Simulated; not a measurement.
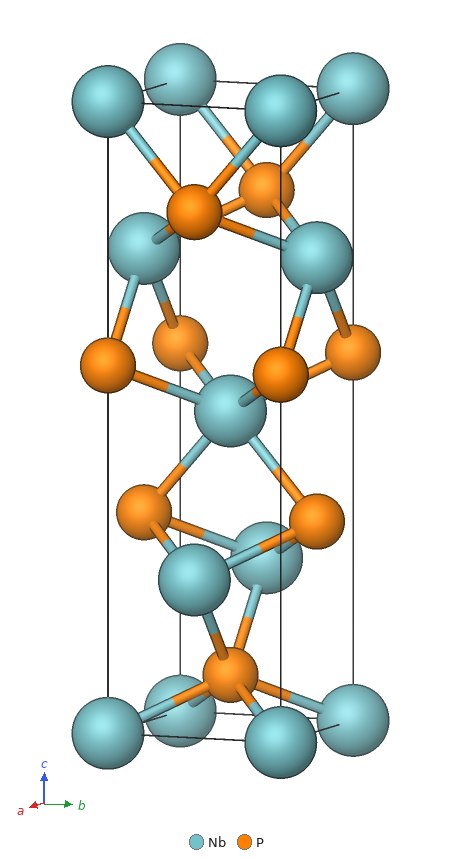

Ball-and-stick representation of a periodic structure, projected slightly off an axis. Lines trace the edges of the conventional unit cell. Cell: a = 3.32 Å, b = 3.32 Å, c = 11.29 Å, α = 90.00°, β = 90.00°, γ = 90.00°.

The model was built from a structure listed in the Materials Project. Earlier steps of the study may have refined or changed the cell and positions. A calculation with the program used it as input.

Q: What is this?

A: Chemical formula NbP. The lattice is body-centred tetragonal and the space group I4_1md (No. 109). Counting shared atoms by their share gives 4 Nb, 4 P, or 8 atoms. The Nb atoms are each bonded to six P in a trigonal prismatic arrangement at about 2.5 Å. P bonds to six Nb in a trigonal prismatic arrangement at about 2.5 Å. Some metal-metal contacts may not be counted. The bonds build a three-dimensional framework.

Calculation details: DFT PBEsol, scalar-relativistic, plane waves, PAW; cutoff 420 eV, k-points about 0.15 Å⁻¹ apart, Gaussian smearing of 0.1 eV, no spin polarisation.

Q: Classify it as metallic or gapped, with the value.

A: No gap: in this calculation bands cross the Fermi level.

Q: Predict the Bader charges.

A: Nb +1.10 e; P -1.10 e.

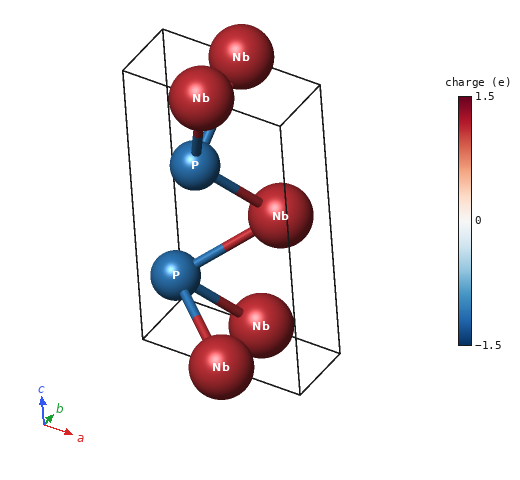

The atoms coloured by those charges. The run's cell of 4 atoms is drawn in a reduced setting, so axes and origin can differ from the first picture.

Q: Is the structure in equilibrium?

A: Yes. All forces vanish to within 0.01 eV/Å. The pressure is 0.0 GPa, close to zero.

A run of the PBEsol single point behind this (4 atoms in its input) took 10 min of wall time on one thread of Intel Xeon at 2.5 GHz (Skylake/Cascade Lake), with a peak memory of 1.6 GiB. Launch command: `dft run input.yaml --threads 1 --pin off --max-ram 2560MiB --backend cpu --events-out ev --progress --plain --runs-dir out`. The host was shared, and the program was a development build.
